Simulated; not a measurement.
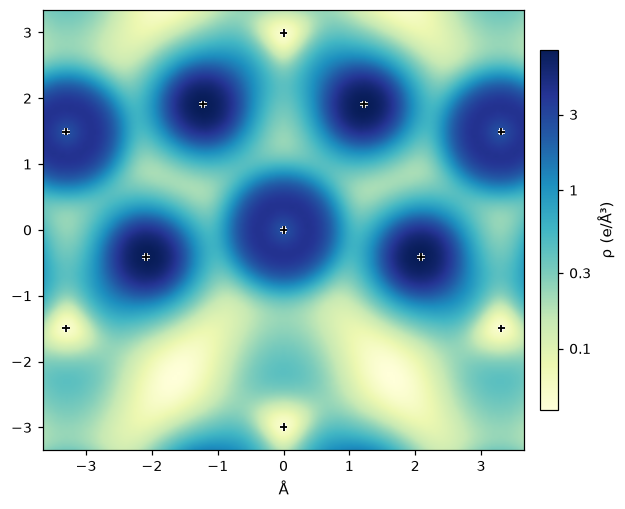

The valence pseudo-density on a plane through atoms (crosses mark nuclei in the plane).

Theory: DFT PBEsol, scalar-relativistic, plane waves, PAW.

Candidates:
A. TiO₂, a = 3.77 Å, b = 3.77 Å, c = 9.56 Å, α = 90.00°, β = 90.00°, γ = 90.00°. Space group I4₁/amd; a cell that goes back to a database of computed crystals (as listed there, or changed since), not necessarily the ambient phase; computed without spin polarisation.
B. ZrSiO₄, a = 6.62 Å, b = 6.62 Å, c = 5.98 Å, α = 90.00°, β = 90.00°, γ = 90.00°. Space group I4₁/amd; a cell that goes back to a database of computed crystals (as listed there, or changed since), not necessarily the ambient phase.
C. Si₃₁Bi (cell with a defect), a = 9.41 Å, b = 9.41 Å, c = 9.41 Å, α = 109.47°, β = 109.47°, γ = 109.47°. Spin-polarised.

Question: Which candidate gave the map?

Answer: Candidate B: ZrSiO₄ on the (100) plane of the conventional cell, which holds Zr, Si and O. Si–O (1.63 Å): ρ at the midpoint is about 1.2 e/Å³. Zr–O (2.13 Å): ρ at the midpoint is about 0.61 e/Å³.

Wall-clock times: PBEsol cell relaxation (2 runs, 6 to 12 atoms), 12 to 16 s each; PBEsol relaxation (32 atoms), 30 s. They ran on 8 threads of Arm Neoverse V1. Each time covers all that its run computed. The hosts were shared, and the program was a development build.
